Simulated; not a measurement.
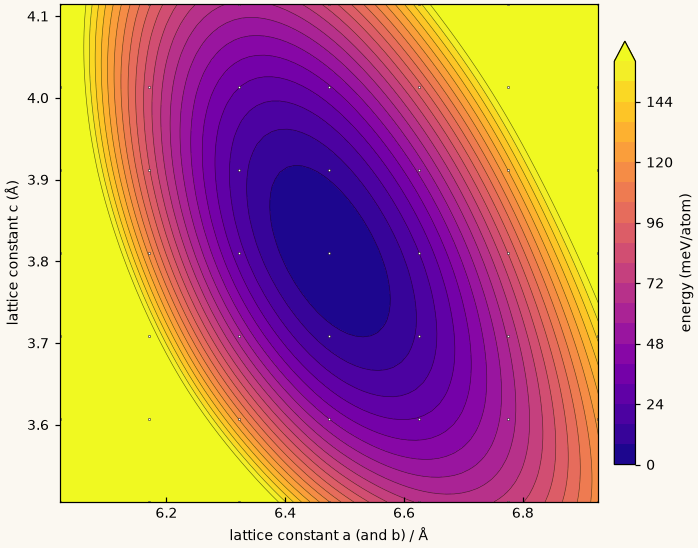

Energy landscape of ZrPRu (P-62m, No. 189; 9 atoms in the cell). The energy is mapped over the lattice constants a and c of the conventional cell. The first coordinate is: lattice constant a (and b); the second: lattice constant c. Nothing is relaxed (fractional coordinates fixed). Grid: 7 × 7 points. Points are written as (first, second). Energies are in meV/atom, from the lowest grid point. These are results of DFT PBE, scalar-relativistic, plane waves, PAW, not measurements. Settings: cutoff 420 eV, k-mesh 9×9×10 in the order of the run's cell vectors, gaussian smearing 0.15 eV, no spin polarisation.

Drawn: filled contours, dots at the grid points, one colour for all values above the top of the scale. Between grid points the surface is interpolated. 

Q: Summarise what can be read from the map.

A: The lowest grid point is at (6.474 Å, 3.810 Å). It is the only kind of minimum in the scanned range. The highest grid point, (6.020 Å, 3.506 Å), lies 638 meV/atom above the lowest. Round the minimum the valley is somewhat tilted: raising lattice constant a (and b) shifts the best value of lattice constant c downwards (coupling k₁₂/√(k₁₁k₂₂) about 0.5).

Grid values (meV/atom):

```
lattice constant c ↓, lattice constant a (and b) →  6.020  6.171  6.322  6.474  6.625  6.776  6.927
                                             4.115    199     97     63     84    149    251    380
                                             4.013    204     83     32     39     93    183    303
                                             3.912    231     88     19     10     50    129    238
                                             3.810    284    117     27      0     24     89    185
                                             3.709    366    173     59     11     17     65    146
                                             3.607    483    259    119     48     32     60    123
                                             3.506    638    380    211    113     71     75    117
```

The input of one point:

```yaml
crystal:
  lattice:
    - [6.4735566025, 0.0, 0.0]
    - [-3.2367783012, 5.6062644706, 0.0]
    - [0.0, 0.0, 3.8102741833]
  atoms:
    - { symbol: Zr, position: [0.4156112565, 0.4156112565, 0.0] }
    - { symbol: Zr, position: [0.5843887435, 0.0, 0.0] }
    - { symbol: Zr, position: [0.0, 0.5843887435, 0.0] }
    - { symbol: P, position: [0.6666666667, 0.3333333333, 0.5] }
    - { symbol: P, position: [0.3333333333, 0.6666666667, 0.5] }
    - { symbol: P, position: [0.0, 0.0, 0.0] }
    - { symbol: Ru, position: [0.7555550948, 0.7555550948, 0.5] }
    - { symbol: Ru, position: [0.2444449052, 0.0, 0.5] }
    - { symbol: Ru, position: [0.0, 0.2444449052, 0.5] }
basis:
  ecutwfc: 420
kpoints:
  mp_grid: { grid: [9, 9, 10] }
hamiltonian:
  xc: pbe
scf:
  occupations: { method: gaussian, width: 0.15 }
output:
  forces: true
  stress: true
  eigenvalues: true
  write_density: true
  write_potential: true
  elf: true
  volumetric_format: npy
```

The whole map (49 points run) took 12 min on 4 threads of Arm Neoverse V2, on a shared host.
